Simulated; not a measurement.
CaTiO$_{3}$

```xyz
10
Lattice="5.7866 0.0000 0.0000 0.0000 5.8564 0.0000 0.0000 0.0000 4.1222" Properties=species:S:1:pos:R:3 pbc="T T T"
Ca    0.0000    2.9282    0.0000
Ca    2.8933    0.0000    0.0000
Ti    0.0000    0.0000    2.0611
Ti    2.8933    2.9282    2.0611
O     0.0000    0.0000    0.0000
O     2.8933    2.9282    0.0000
O     1.4466    1.4641    2.0611
O     4.3399    4.3923    2.0611
O     1.4466    4.3923    2.0611
O     4.3399    1.4641    2.0611
```

Space group Cmmm; computed pressure about −20 GPa in this cell; Hubbard U of 4 eV on Ti d only; the program warned that a starting moment wasn't kept; spin-polarised, but the moments vanished.

The calculation used DFT PBE+U, scalar-relativistic, plane waves, PAW.

Core electrons are frozen (PAW), and the valence fields are smoothed inside the atomic spheres.

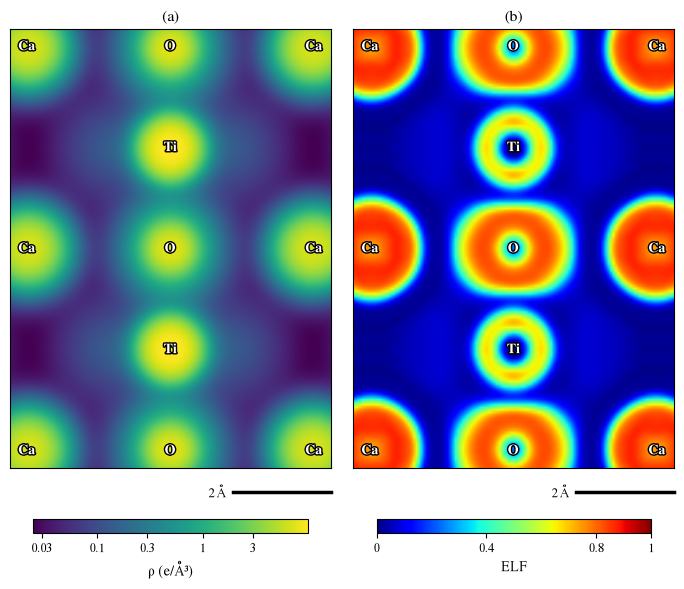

Figure 1. (a) valence charge density (pseudo); (b) electron localisation function on the (100) plane of the conventional cell.

What do the fields say about this system?

The plane passes through Ca, Ti and O nuclei. Ti–O (2.06 Å): the density is about 0.55 e/Å³ at the midpoint; the ELF peaks at about 0.80 in the valence shell of O, 0.6 Å from its nucleus, and is about 0.20 at the midpoint: no localised pair shows between them. Between the atoms the lowest density in this plane is 0.03 e/Å³. The features right at Ca and Ti lie inside the PAW spheres, where the map follows smoothed inner orbitals and isn't to be read closely.

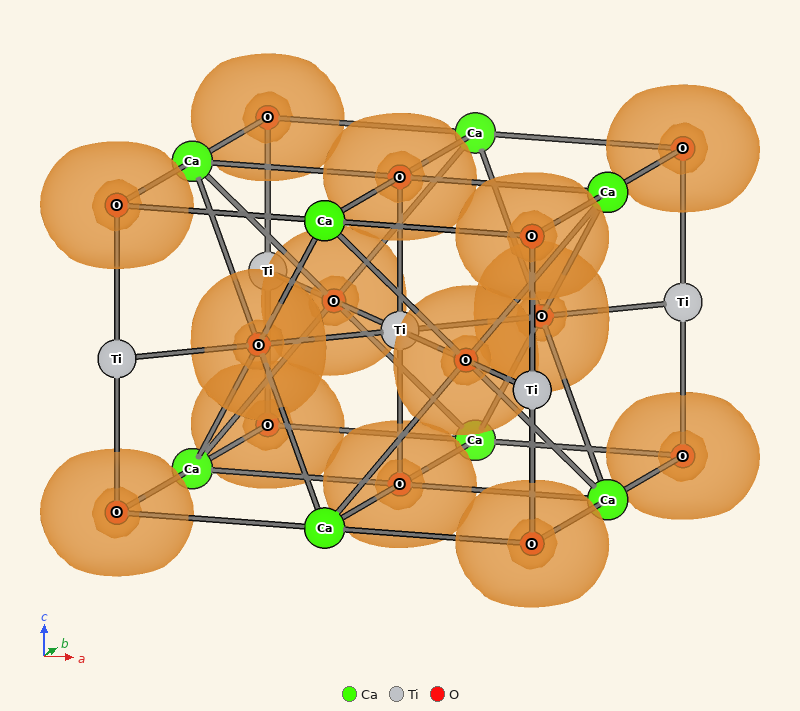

Figure 2. Isosurface of the electron localisation function at 0.65 (orange), seen slightly off an axis. Core shells and regions of very low density are left out. Sticks mark near contacts.

Identify the bonds, lone pairs and shells in this picture.

At this value the surface marks out six regions wrapped around O (the valence shell of each), counted in one cell of 10 atoms. Regions shared between cells count once. Profiles from the grid: Ca–O (2.89 Å): the ELF is about 0.05 at the midpoint: a closed-shell, largely ionic contact.

Metal or insulator at this level of theory?

It is gapped, with a Kohn–Sham gap of 1.9 eV at the computed k-points (the band edges may lie off the mesh, which would make the gap smaller).

The PBE+U single point behind this (5 atoms in its input) needed 53 s of wall time on one thread of Arm Neoverse V2, with a peak memory of 0.71 GiB. The command was `dft run input.yaml --threads 1 --pin off --max-ram 2560MiB --backend cpu --events-out ev --progress --plain --runs-dir out`. The host was shared with other jobs. The program was a development build.
